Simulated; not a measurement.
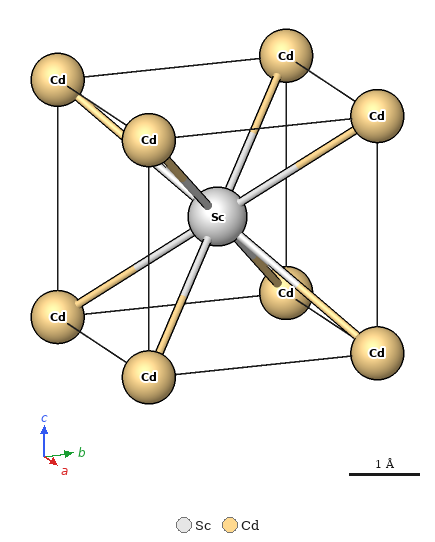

Fig. 1: The structure (ball-and-stick view of the cell of the calculation, seen slightly off an axis).

# Run report: ScCd, single-point calculation

ScCd (Pm-3m, 2 atoms in the cell), computed with DFT, PBEsol, PAW with the program's default frozen-core files, scalar-relativistic, spin-polarised.

The structure derives from a Materials Project entry. It belongs to a series of runs on one base structure; here: free moments from the typed start, PAW files.

### Log
```
Engine: dft, aarch64-unknown-linux-gnu
Pseudopotentials: kind: paw
Pseudopotential: Sc, paw, valence charge 11, recommended cutoff 420 eV (normal), Sc.paw
Pseudopotential: Cd, paw, valence charge 20, recommended cutoff 420 eV (normal), Cd.paw
Functional definition: PBEsol
  exchange = pbesol_x
  correlation = pbesol_c
Crystal: 2 atoms, lattice volume = 43.847 Å³
Basis set: ecut = 420 eV, 847 PW (Γ), exchange–correlation on 48×48×48 points (8 copies of the dense FFT grid, shifted against one another)
Bands: 20, of which v1, the nominal top of the filled ones, is band 16 counted from 1 (15 counted from 0)
Symmetry: 48 space group operations
Space group: Pm-3m (ITA 221), of the structure as read, at distance tolerance 3.5e-5 Å
Magnetic group: BNS 221.92 (UNI 1594), of the structure as read, at distance tolerance 3.5e-5 Å
k-points: 56 of 1331
Non-local potential: Sc, projectors of the file, l = 0: 3, l = 1: 2, l = 2: 3, l = 3: 1
Non-local potential: Cd, projectors of the file, l = 0: 3, l = 1: 2, l = 2: 2, l = 3: 1
PAW form: soft (Blöchl's): semilocal exchange-correlation on the pseudo side does not see the compensation charge
PAW frozen core: Sc, regenerated for the run's functional, and the local potential with it (the file was generated under x = pbe(κ = 0.804, μ = 0.2195149727645171), c = pbe(β = 0.06672455060314922))
PAW frozen core: Cd, regenerated for the run's functional, and the local potential with it (the file was generated under x = pbe(κ = 0.804, μ = 0.2195149727645171), c = pbe(β = 0.06672455060314922))
PAW one-centre angular grid: Sc, 590 points (default); XC on 64 Gauss nodes
PAW one-centre angular grid: Cd, 590 points (default); XC on 64 Gauss nodes
Initial density: superposition of atomic densities (chi_scale 0.1, normalization cell)
Starting moments: Σ|m| = 1 μB on 1 of 2 sites
Initial wavefunctions: pseudopotential atomic-orbital guess
Functional: x = pbesol(κ = 0.804, μ = 0.12345679012345678), c = pbesol(β = 0.046)
SCF iter   1: F=—  HF=-10296.307242 eV  |F-HF|=—  |Δ(HF+E_count)|=         —  Δρ=3.86e-2 (↑3.86e-2 ↓3.33e-2)  dr2=1.08e0  dr2_m=3.19e-1  M=0.438 μB ∫|m|=0.439 μB  β_m=0.30  ethr=3.10e-3  ⟨swp⟩=3.8  Hψ=8468  notcnv=0
preconditioner: auto → Kerker (q_TF=auto, 2.575 Å⁻¹)  [metal: Δε(μ)=0.006 eV  Ē_g=7.656 eV  σ=0.080 eV  W_gap=0.02  n_scr=18 (ndim 8)  ℏωp=21.7 eV  f_vac=0.000  D(μ)=2.06/eV (n_scr^D=18)]
spin=Collinear: Kerker preconditioning applied to the charge; magnetization (m = ρ↑ − ρ↓) channel mixes plain (no charge-response kernel on spin).
SCF iter   2: F=—  HF=-10296.162488 eV  |F-HF|=—  |Δ(HF+E_count)|=   1.45e-1  Δρ=2.74e-2 (↑2.74e-2 ↓2.27e-2)  dr2=4.29e-1  dr2_m=1.81e-1  M=0.382 μB ∫|m|=0.383 μB  β_m=0.30  ethr=3.10e-3  ⟨swp⟩=1.8  Hψ=3425  notcnv=0
SCF iter   3: F=—  HF=-10296.064637 eV  |F-HF|=—  |Δ(HF+E_count)|=   9.79e-2  Δρ=1.78e-2 (↑1.78e-2 ↓1.63e-2)  dr2=3.98e-2  dr2_m=1.02e-1  M=0.339 μB ∫|m|=0.340 μB  β_m=0.30  ethr=1.38e-3  ⟨swp⟩=2.0  Hψ=3584  notcnv=0
SCF iter   4: F=—  HF=-10296.071988 eV  |F-HF|=—  |Δ(HF+E_count)|=   7.35e-3  Δρ=1.24e-2 (↑1.17e-2 ↓1.24e-2)  dr2=1.79e-3  dr2_m=5.79e-2  M=0.304 μB ∫|m|=0.305 μB  β_m=0.30  ethr=1.28e-4  ⟨swp⟩=2.2  Hψ=5241  notcnv=0
SCF iter   5: F=—  HF=-10296.082751 eV  |F-HF|=—  |Δ(HF+E_count)|=   1.08e-2  Δρ=9.50e-3 (↑9.11e-3 ↓9.50e-3)  dr2=4.06e-4  dr2_m=3.46e-2  M=0.270 μB ∫|m|=0.271 μB  β_m=0.30  ethr=5.77e-6  ⟨swp⟩=2.9  Hψ=4007  notcnv=0
SCF iter   6: F=—  HF=-10296.088977 eV  |F-HF|=—  |Δ(HF+E_count)|=   6.23e-3  Δρ=7.30e-3 (↑7.30e-3 ↓7.20e-3)  dr2=1.63e-4  dr2_m=2.11e-2  M=0.239 μB ∫|m|=0.240 μB  β_m=0.30  ethr=1.31e-6  ⟨swp⟩=2.0  Hψ=3074  notcnv=0
SCF iter   7: F=—  HF=-10296.092880 eV  |F-HF|=—  |Δ(HF+E_count)|=   3.90e-3  Δρ=5.69e-3 (↑5.69e-3 ↓5.63e-3)  dr2=1.47e-5  dr2_m=1.29e-2  M=0.214 μB ∫|m|=0.215 μB  β_m=0.30  ethr=5.26e-7  ⟨swp⟩=2.0  Hψ=3921  notcnv=0
Mixer restart at iter 7: flushing history
spin-set hold released at iteration 7 (site moments contracting): the magnetisation degrees of freedom join the quasi-Newton model from the next iteration; the mixer history was flushed
SCF iter   8: F=—  HF=-10296.095429 eV  |F-HF|=—  |Δ(HF+E_count)|=   2.55e-3  Δρ=4.55e-3 (↑4.55e-3 ↓4.42e-3)  dr2=3.74e-5  dr2_m=8.08e-3  M=0.192 μB ∫|m|=0.193 μB  β_m=0.58  ethr=4.74e-8  ⟨swp⟩=2.0  Hψ=3606  notcnv=0
SCF iter   9: F=—  HF=-10296.100696 eV  |F-HF|=—  |Δ(HF+E_count)|=   5.27e-3  Δρ=1.01e-3 (↑1.01e-3 ↓9.25e-4)  dr2=2.22e-5  dr2_m=3.73e-4  M=0.098 μB ∫|m|=0.099 μB  β_m=0.82  ethr=4.74e-8  ⟨swp⟩=2.9  Hψ=3825  notcnv=0
SCF iter  10: F=—  HF=-10296.101686 eV  |F-HF|=—  |Δ(HF+E_count)|=   9.90e-4  Δρ=4.41e-4 (↑4.41e-4 ↓3.75e-4)  dr2=5.49e-6  dr2_m=6.65e-5  M=0.052 μB ∫|m|=0.052 μB  β_m=0.91  ethr=4.74e-8  ⟨swp⟩=2.7  Hψ=3719  notcnv=0
SCF iter  11: F=—  HF=-10296.102071 eV  |F-HF|=—  |Δ(HF+E_count)|=   3.85e-4  Δρ=9.90e-5 (↑3.28e-5 ↓9.90e-5)  dr2=4.55e-6  dr2_m=1.39e-6  M=0.007 μB ∫|m|=0.007 μB  β_m=0.93  ethr=1.77e-8  ⟨swp⟩=3.0  Hψ=3893  notcnv=0
SCF iter  12: F=—  HF=-10296.102077 eV  |F-HF|=—  |Δ(HF+E_count)|=   5.29e-6  Δρ=3.60e-5 (↑2.20e-5 ↓3.60e-5)  dr2=3.42e-7  dr2_m=2.39e-7  M=0.003 μB ∫|m|=0.003 μB  β_m=0.96  ethr=1.47e-8  ⟨swp⟩=2.0  Hψ=3550  notcnv=0
iter 13 did not close the SCF: its close was put off for a magnetic moment that had not settled (scf_convergence_deferred on its scf_iter line)
SCF iter  13: F=-10296.102078 eV  HF=-10296.102078 eV  |F-HF|=1.18e-8  |Δ(HF+E_count)|=   1.25e-6  Δρ=4.38e-6 (↑4.22e-6 ↓4.38e-6)  dr2=2.74e-8  dr2_m=1.07e-10  M=0.000 μB ∫|m|=0.000 μB  β_m=0.98  ethr=3.23e-10  ⟨swp⟩=8.2  Hψ=14107  notcnv=0
iter 14 did not close the SCF: its close was put off for a magnetic moment that had not settled (scf_convergence_deferred on its scf_iter line)
SCF iter  14: F=-10296.102078 eV  HF=-10296.102078 eV  |F-HF|=3.80e-9  |Δ(HF+E_count)|=   1.87e-9  Δρ=2.52e-6 (↑2.33e-6 ↓2.52e-6)  dr2=6.54e-9  dr2_m=1.18e-10  M=0.000 μB ∫|m|=0.000 μB  β_m=0.91  ethr=8.85e-11  ⟨swp⟩=4.0  Hψ=11104  notcnv=0
iter 15 did not close the SCF: its close was put off for a magnetic moment that had not settled (scf_convergence_deferred on its scf_iter line)
SCF iter  15: F=-10296.102078 eV  HF=-10296.102078 eV  |F-HF|=5.33e-10  |Δ(HF+E_count)|=   1.28e-9  Δρ=8.23e-7 (↑5.51e-7 ↓8.23e-7)  dr2=9.97e-10  dr2_m=5.02e-11  M=0.000 μB ∫|m|=0.000 μB  β_m=0.96  ethr=2.11e-11  ⟨swp⟩=4.0  Hψ=10183  notcnv=0
SCF iter  16: F=-10296.102078 eV  HF=-10296.102078 eV  |F-HF|=7.28e-12  |Δ(HF+E_count)|=  6.18e-11  Δρ=1.28e-7 (↑1.04e-7 ↓1.28e-7)  dr2=1.22e-11  dr2_m=8.41e-13  M=0.000 μB ∫|m|=0.000 μB  ethr=3.22e-12  ⟨swp⟩=3.3  Hψ=9481  notcnv=0
WARN: the starting moments were not kept: the SCF closed with an absolute magnetisation of 3.6e-6 μB, where they sum to 1 μB in size (1 site). That is at most 0.1 of that sum. Measured as dr2_m measures the in/out step, that magnetisation stands 1.9e-12 eV from none, at or under the dr2_threshold of 1.0e-7 eV: it is no larger than a step whose dr2_m would equal this threshold. The system may hold no moment; this SCF shows only that its start led to no more than that. To try another start: raise the starting moments (crystal.atoms[].spin, magnetization.per_species, magnetization.initial_magnetization, or on a non-collinear deck that types none of these the spinor_matrix: blocks that start its atoms; where the total moment is fixed, keep their sum and leave initial_magnetization as it is; typed ones take the place of any that the run laid by itself, positive ones on a crystal's lanthanoids without a Hubbard term where scf.initial_density.shell_occupations: [] is typed) or, if the notice of its spin-set hold's release reads "site moments contracting" or "site moments show no strong build", lengthen the hold (scf.mixing.spin_hold: { on: { confirm: 4 } }). Each may lead to a state that holds a moment. A second SCF, from the converged charge density, with the starting moments and any scf.initial_density.shell_occupations laid on it anew, would have followed, and was not run: the deck does not ask for one (magnetization.retry_lost_moments is false, the default). To let it run, set magnetization.retry_lost_moments: true and run the deck again, where that key's refused combinations let it; where memory then withholds it, that run's warning says so.
SCF 1 converged in 16 iterations: F = -10296.102078 eV  dr2 = 1.22e-11
  greatest PAW one-centre occupation: 1.000 electrons in one spin orbital (limit 2), on the Cd atom at site 1 (counted from 0), in its partial waves of l = 0
```

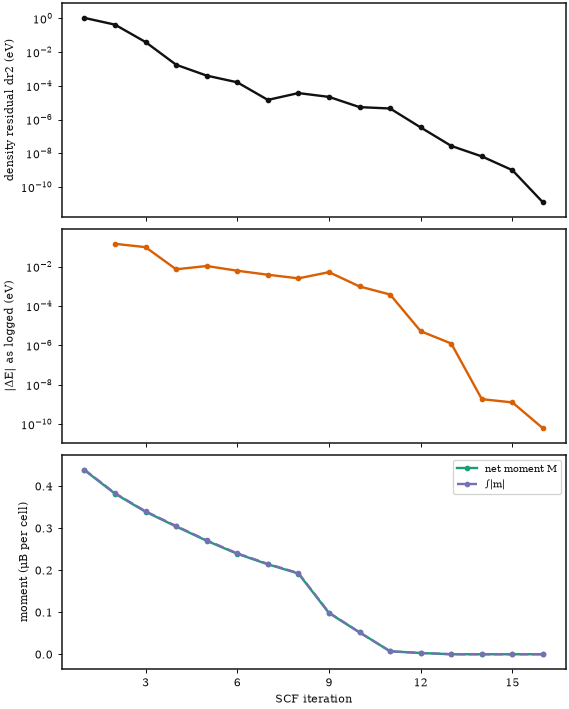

Fig. 2: Convergence of the self-consistent field: density residual dr2, size of the energy change and magnetic moment against the SCF iteration. The residual comes down, with one marked jump up, by a factor of about 2.5, at step 8. The net moment goes from 0.4 to 0.0 μB per cell, and ∫|m| falls to zero.

```
SCF converged after 16 iterations
Magnetization: 0.0000 μB (15.5000 up, 15.5000 down)
Absolute magnetization: 0.0000 μB (∫|ρ↑−ρ↓|, with the PAW one-centre terms)
Spin contamination: 0.0000 ħ² per cell (⟨S²⟩ above its minimum at these occupations)
Per-site moments (μB) at R_I (Å): [(2.140578808183737e-6, 1.2597036049854646), (1.4945225760798652e-7, 1.2597036049854646)]
Free energy (F): -10296.102078 eV
Harris-Foulkes:  -10296.102078 eV  (|F-HF|=7.28e-12)
Internal energy: -10296.058013 eV  (E = F + TS)
E sigma→0 (E₀):  -10296.080046 eV
Entropy (-TS):   -0.044064 eV (-22.032 meV/atom)
Fermi energy:    12.405626 eV
--- Per-component energies (eV) ---
  E_band       = -568.996846
  E_kinetic    = 764.897515
  E_local      = -3985.320074  (includes V_loc(G=0)·N_el)
  E_nonlocal   = 117.319531
  E_hartree    = 1767.795500
  E_xc         = -279.848593
  E_vxc        = -350.994532  (∫ρ·V_xc dr)
  E_paw        = -4942.710585  (= ΣΔE_a)
  E_vpaw       = -650.490389  (= ΣTr[D̂ρ^β])
  E_aug_tail   = 0.000021  (compensation charges beyond the density's cutoff)
  E_ewald      = -3738.662313
  E_core_change = 0.470985  (= ΣΔE_core)
  E_smearing   = -0.044064  (= −TS)
  E_closure    = 0.000000  (closes the sum)
  Σ components = -10296.102078   (vs F -10296.102078, Δ=0.00e0)
--- Forces (eV/Å), atoms counted from 1 ---
  atom   1  Sc     0.00000000     0.00000000     0.00000000
  atom   2  Cd    -0.00000000    -0.00000000     0.00000000
  max |Σ_I F_I| component: 3.96e-29 eV/Å
--- Stress (GPa, compression-positive) ---
       -2.451566       0.000000      -0.000000
        0.000000      -2.451566       0.000000
        0.000000       0.000000      -2.451566
  P = ⅓ Tr σ = -2.4516 GPa (-24.516 kbar)
--- Band table (eV; the first three rows and the last of 112) ---
  k-point 0 ↑: bands = ["-90.0753", "-51.1389", "-51.1389", "-51.1389", "-37.3688", "-16.0301", "-16.0301", "-16.0301", "3.6246", "3.6246", "4.0575", "4.0575", "4.0575", "5.0780", "12.5870", "12.5870", "14.8495", "14.8495", "14.8495", "17.3283"]
  k-point 1 ↑: bands = ["-90.0752", "-51.1391", "-51.1388", "-51.1388", "-37.3681", "-16.0386", "-16.0295", "-16.0295", "3.6317", "3.6544", "4.0477", "4.0477", "4.0605", "5.1932", "12.5382", "12.5877", "14.6459", "14.6459", "14.8428", "16.7862"]
  k-point 2 ↑: bands = ["-90.0752", "-51.1399", "-51.1388", "-51.1388", "-37.3664", "-16.0616", "-16.0278", "-16.0278", "3.6511", "3.7316", "4.0217", "4.0217", "4.0684", "5.5404", "12.2622", "12.5895", "14.2358", "14.2358", "14.8248", "15.8862"]
  k-point 55 ↓: bands = ["-90.0749", "-51.1418", "-51.1418", "-51.1418", "-37.3464", "-16.1104", "-16.1104", "-16.1104", "3.7273", "3.7362", "3.7362", "4.3302", "4.3302", "10.6487", "10.9794", "10.9794", "13.9566", "15.2736", "15.2736", "16.3424"]
--- Löwdin populations: 2 sites ---
  site symbol       q [e]    m [muB]
     0     Sc     11.1469     0.0000
     1     Cd     19.1536    -0.0000
  spilling = 0.022565 (of n_electrons = 31.000000)
```

### File populations.tsv
```
# site	symbol	l	j	q_up	q_dn
# orbitals = lowdin
# n_electrons = 31.000000
# spilling = 0.022565
0	Sc	0_3S	-	0.992954	0.992954
0	Sc	0_4S	-	0.516803	0.516803
0	Sc	1_3P	-	2.998459	2.998459
0	Sc	2_3D	-	1.065255	1.065252
1	Cd	0_4S	-	0.995537	0.995537
1	Cd	0_5S	-	0.621556	0.621556
1	Cd	1_4P	-	2.997854	2.997854
1	Cd	2_4D	-	4.961832	4.961832
```

### File rho_z.tsv
```
# z_ang	rho[e/angstrom^3]	rho_spin[e/angstrom^3]
# format = dft-planar-average/11
# lattice	3.526255590	0.000000000	0.000000000
# lattice	0.000000000	3.526255590	0.000000000
# lattice	0.000000000	0.000000000	3.526255590
# sites	2
# site	21	1.763127795	1.763127795	1.763127795
# site	48	0.000000000	0.000000000	0.000000000
0.000000	1.718937e0	4.382040e-8
0.146927	1.580732e0	4.452473e-8
0.293855	1.235652e0	5.234554e-8
0.440782	8.368768e-1	7.271685e-8
0.587709	5.161094e-1	9.946622e-8
0.734637	3.242480e-1	1.241253e-7
0.881564	2.463909e-1	1.459381e-7
1.028491	2.561469e-1	1.679135e-7
1.175419	3.434733e-1	1.907019e-7
1.322346	4.897185e-1	2.134685e-7
1.469273	6.449954e-1	2.358896e-7
1.616200	7.542872e-1	2.550558e-7
1.763128	7.918394e-1	2.631062e-7
1.910055	7.542872e-1	2.550558e-7
2.056982	6.449954e-1	2.358896e-7
2.203910	4.897185e-1	2.134685e-7
2.350837	3.434733e-1	1.907019e-7
2.497764	2.561469e-1	1.679135e-7
2.644692	2.463909e-1	1.459381e-7
2.791619	3.242480e-1	1.241253e-7
2.938546	5.161094e-1	9.946622e-8
3.085474	8.368768e-1	7.271685e-8
3.232401	1.235652e0	5.234554e-8
3.379328	1.580732e0	4.452473e-8
```

### File v_z.tsv
```
# z_ang	v_es[eV]	v_tot_up[eV]	v_tot_dn[eV]
# format = dft-planar-average/11
# xc	pbesol
# density_cutoff_ev	1680
# datasets	Sc=:simpson_from_first_knot:soft:shift=-672976	Cd=:simpson_from_first_knot:soft:shift=-1031266
# lattice	3.526255590	0.000000000	0.000000000
# lattice	0.000000000	3.526255590	0.000000000
# lattice	0.000000000	0.000000000	3.526255590
# sites	2
# site	21	1.763127795	1.763127795	1.763127795
# site	48	0.000000000	0.000000000	0.000000000
0.000000	6.846585e0	-5.233089e0	-5.233088e0
0.146927	6.996583e0	-4.954764e0	-4.954763e0
0.293855	7.394288e0	-4.205230e0	-4.205228e0
0.440782	7.919381e0	-3.182664e0	-3.182662e0
0.587709	8.489120e0	-2.023771e0	-2.023769e0
0.734637	8.975018e0	-1.002683e0	-1.002679e0
0.881564	9.181868e0	-4.902632e-1	-4.902595e-1
1.028491	8.854368e0	-8.087368e-1	-8.087329e-1
1.175419	7.760202e0	-2.136223e0	-2.136219e0
1.322346	6.142853e0	-4.072737e0	-4.072733e0
1.469273	4.481935e0	-6.012801e0	-6.012797e0
1.616200	3.239424e0	-7.434420e0	-7.434416e0
1.763128	2.780811e0	-7.955377e0	-7.955373e0
1.910055	3.239424e0	-7.434420e0	-7.434416e0
2.056982	4.481935e0	-6.012801e0	-6.012797e0
2.203910	6.142853e0	-4.072737e0	-4.072733e0
2.350837	7.760202e0	-2.136223e0	-2.136219e0
2.497764	8.854368e0	-8.087368e-1	-8.087329e-1
2.644692	9.181868e0	-4.902632e-1	-4.902595e-1
2.791619	8.975018e0	-1.002683e0	-1.002679e0
2.938546	8.489120e0	-2.023771e0	-2.023769e0
3.085474	7.919381e0	-3.182664e0	-3.182662e0
3.232401	7.394288e0	-4.205230e0	-4.205228e0
3.379328	6.996583e0	-4.954764e0	-4.954763e0
```

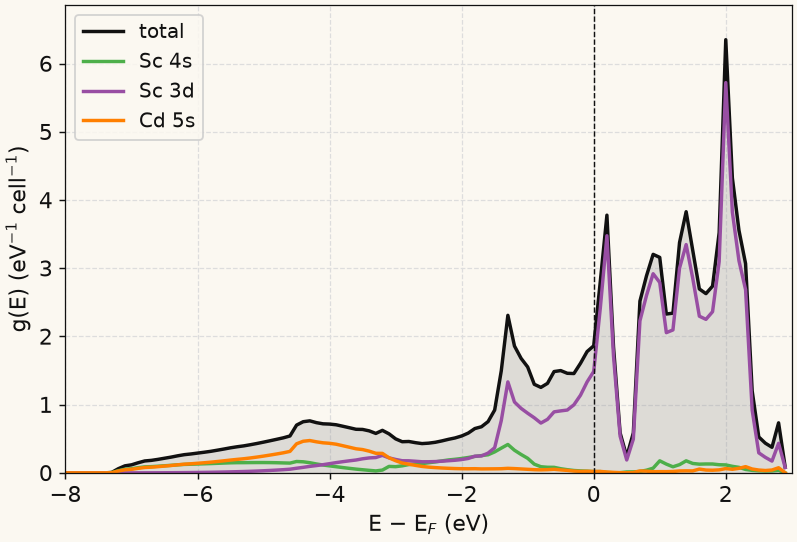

Fig. 3: Density of states (projected on Löwdin-orthogonalised atomic shells), with energies from the Fermi level. There are states at the Fermi level: a metal at this level of theory.

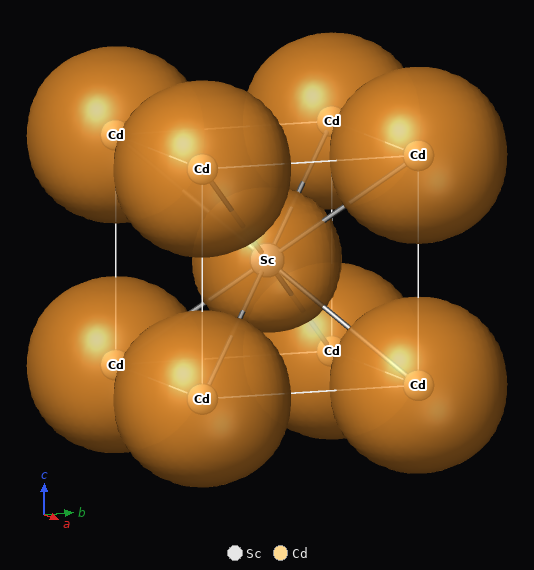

Fig. 4: Isosurface of the valence pseudo-density at 0.2 e/Å³ (orange), seen slightly off an axis. Sticks mark near contacts. The outline is the cell set on symmetry axes. At this value the density breaks into separate islands; it holds about 90 % of the electrons treated as valence (semicore included). It is pinched off along the Sc–Cd (3.05 Å) contacts. On the grid the lowest density along these lines, outside the cores, is 0.15 e/Å³ (Sc–Cd, 3.05 Å). The plotted fields are those of the smooth pseudo-waves, so they aren't physical inside the PAW spheres.

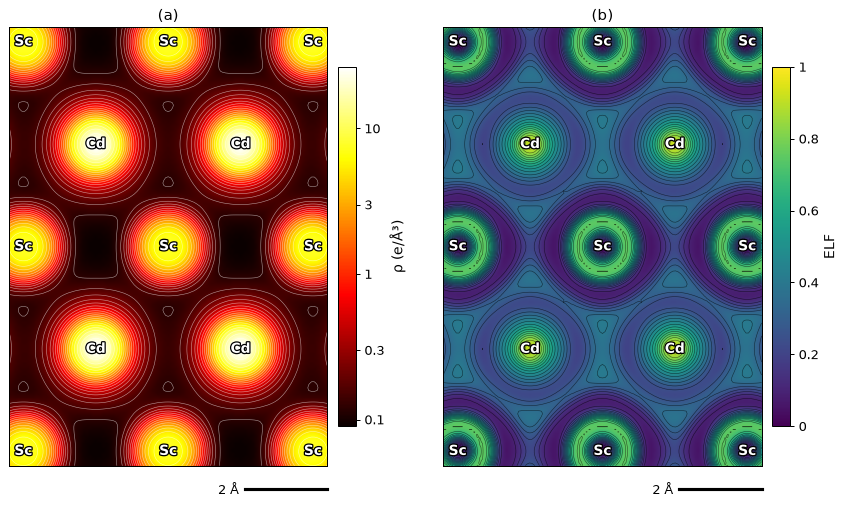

Fig. 5: (a) valence electron density; (b) ELF on the (101̄) plane of the conventional cell. The section cuts through Sc and Cd sites. Sc–Cd (3.05 Å): the density is about 0.16 e/Å³ at the midpoint; the ELF is about 0.30 at the midpoint; no shared electron pair. Away from the nuclei the density in this plane falls to 0.09 e/Å³ at its lowest. The strong features right at Sc and Cd lie inside the PAW spheres (semicore, d or f shells) and say nothing about bonding.

The run was set up as follows.

### Input file
```yaml
crystal:
  lattice:
    - [3.52625559, 0.0, 0.0]
    - [0.0, 3.52625559, 0.0]
    - [0.0, 0.0, 3.52625559]
  atoms:
    - { symbol: Sc, position: [0.5, 0.5, 0.5], spin: 1.0 }
    - { symbol: Cd, position: [0.0, 0.0, 0.0] }
magnetization:
  spin_polarized: true
kpoints:
  mp_grid: { grid: [11, 11, 11] }
scf:
  occupations: { method: fermi_dirac, width: 0.08 }
  lower_state_search: "off"
hamiltonian:
  xc: pbesol
  pseudopotentials: { kind: paw }
output:
  forces: true
  stress: true
  eigenvalues: true
  populations: true
  dos: { projected: true, de: 0.1, e_range: [-8, 5] }
  write_density: true
  write_potential: true
  elf: true
  volumetric_format: npy
```

Run as:
```bash
dft run input.yaml --threads 1 --pin off --max-ram 3072MiB --backend cpu --events-out ev --progress --plain --runs-dir out
```

### Key numbers

```csv
quantity,value
outcome,converged
space group (tolerance 0.01 Å),Pm-3m (221)
electrons treated,31
free energy,−10296.1021 eV
Fermi energy,12.406 eV
net moment of the cell,0.00 μB
integrated absolute moment,0.00 μB
pressure,−2.45 GPa
electronic character,metal
largest force (length of the vector),under 0.001 eV/Å
hardware,"1 thread of Arm Neoverse N1, 24 GiB of memory available, shared host"
wall time,18 s
peak memory,0.36 GiB
```

### Remarks

Warnings of the run: starting moments were lost or changed.
